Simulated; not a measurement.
MoP: several calculations on one system

Part 1: Vibrations

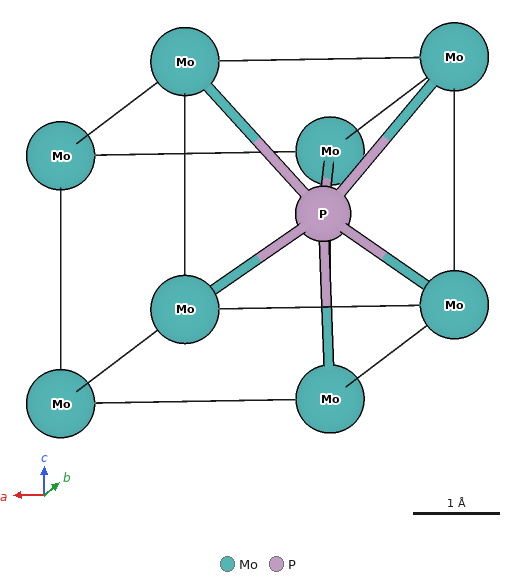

Lattice vibrations of crystalline MoP relaxed at 18 GPa, space group P-6m2 (No. 187), at the zone centre. The picture is a ball-and-stick view of the cell of the calculation, seen from a free direction.

All numbers below come from DFT PBE, scalar-relativistic, plane waves, PAW. (plane-wave cutoff 420 eV; k-point mesh 18 × 18 × 14; occupations fermi dirac; smearing width 0.15 eV; target pressure 18 GPa; no spin polarisation)

The frequencies depend somewhat on the k-mesh and the smearing.

Which optical modes does it have, at what frequencies, and is it stable there?

Answer. The calculation's cell holds 2 atoms, so there are 3 optical modes, in 2 levels. The optical modes span E′ + A₂″. No level is unstable.

| level | symmetry | frequency (cm⁻¹) | activity |
| --- | --- | --- | --- |
| 1 | E′ | 436 | infrared- and Raman-active |
| 2 | A₂″ | 446 | infrared-active |

The crystal is a metal, so free carriers screen the infrared response.

The displacement patterns (one member of each degenerate set):

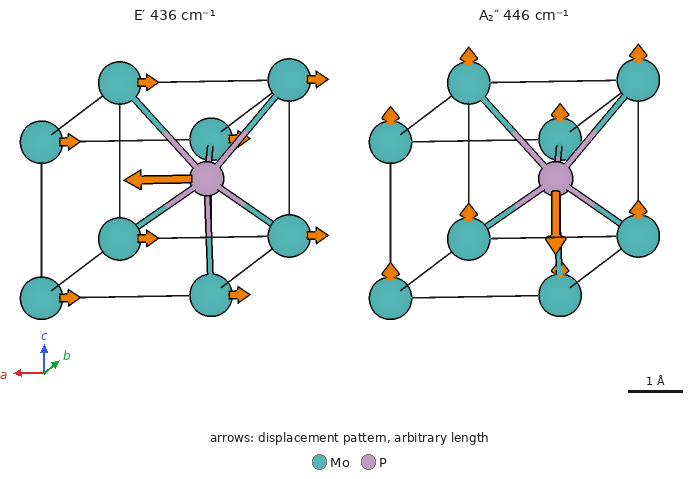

Part 2: One mode

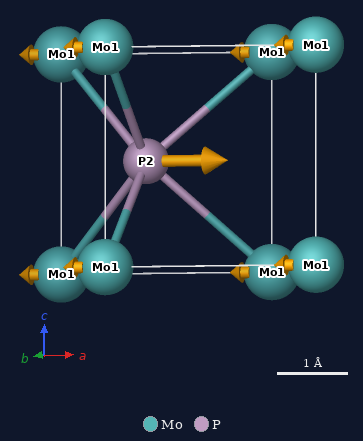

One vibrational mode of crystalline MoP relaxed at 7 GPa at the zone centre. Displacements are drawn as orange arrows; their common scale and sign are arbitrary. A ball-and-stick model of the cell of the calculation, seen from a free direction.

Level of theory: DFT PBE, scalar-relativistic, plane waves, PAW.

The input:
```yaml
crystal:
  lattice:
    - [3.2042527062, 0.0, 0.0]
    - [-1.6021263531, 2.7749642437, 0.0]
    - [0.0, 0.0, 3.1745332054]
  atoms:
    - { symbol: Mo, position: [0.0, 0.0, 0.0] }
    - { symbol: P, position: [0.3333333333, 0.6666666667, 0.5] }
basis:
  ecutwfc: 420
kpoints:
  mp_grid: { grid: [18, 18, 14] }
hamiltonian:
  xc: pbe
scf:
  occupations: { method: fermi_dirac, width: 0.15 }
output:
  eigenvalues: true
phonons:
  method: dfpt
  eigenvectors: true
```

Command:
```bash
dft run input.yaml --threads 1 --pin off --max-ram 3072MiB --backend cpu --events-out ev --progress --plain --runs-dir out
```

The frequencies depend somewhat on the k-mesh and the smearing.

Question: Describe the mode and give its frequency.

Answer: This is the E′ mode (doubly degenerate; one member of the set is drawn) at 12.4 THz, the highest optical level, infrared- and Raman-active by symmetry. The P sublattice moves against the Mo sublattice, along a; the kinetic energy is shared as P 76 %, Mo 24 %. The crystal is a metal, so free carriers screen the infrared response.

Part 3: One mode

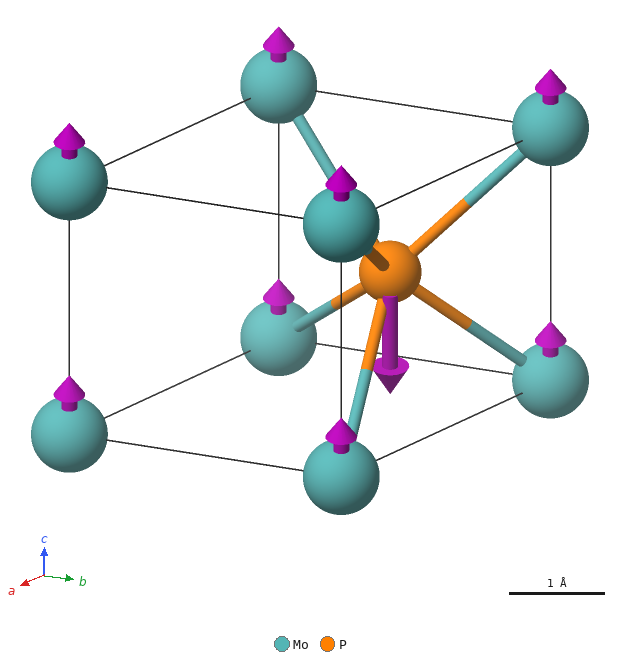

One vibrational mode of a crystal of MoP relaxed at 50 GPa at the zone centre. The purple arrows give the relative displacements of the atoms. Style: ball-and-stick. Shown: the cell of the calculation, from a free direction.

Method: DFT PBEsol, scalar-relativistic, plane waves, PAW.

Input file:
```yaml
crystal:
  lattice:
    - [3.0126697266, 0.0, 0.0]
    - [-1.5063348633, 2.6090485164, 0.0]
    - [0.0, 0.0, 3.0832715252]
  atoms:
    - { symbol: Mo, position: [0.0, 0.0, 0.0] }
    - { symbol: P, position: [0.3333333333, 0.6666666667, 0.5] }
basis:
  ecutwfc: 420
kpoints:
  mp_grid: { grid: [18, 18, 14] }
hamiltonian:
  xc: pbesol
scf:
  occupations: { method: fermi_dirac, width: 0.15 }
output:
  eigenvalues: true
phonons:
  method: dfpt
  eigenvectors: true
```

Command:
```bash
dft run input.yaml --threads 1 --pin off --max-ram 3072MiB --backend cpu --events-out ev --progress --plain --runs-dir out
```

The frequencies depend somewhat on the k-mesh and the smearing.

**Give the symmetry, activity and frequency of this mode.**

This is the A₂″ mode at 536 cm⁻¹, the highest optical level, infrared-active by symmetry. The P sublattice moves against the Mo sublattice, along c; the kinetic energy is shared as P 76 %, Mo 24 %. The crystal is a metal, so free carriers screen the infrared response.

Wall times: PBE phonon run (2 runs), 1.8 to 2 min each on one thread of AMD EPYC 7R43 (Zen 3); PBEsol phonon run, 2.8 min on one thread of Intel Xeon Platinum 8259CL (Skylake/Cascade Lake). Each time covers all that its run computed. The hosts were shared with other jobs. The program was a development build.
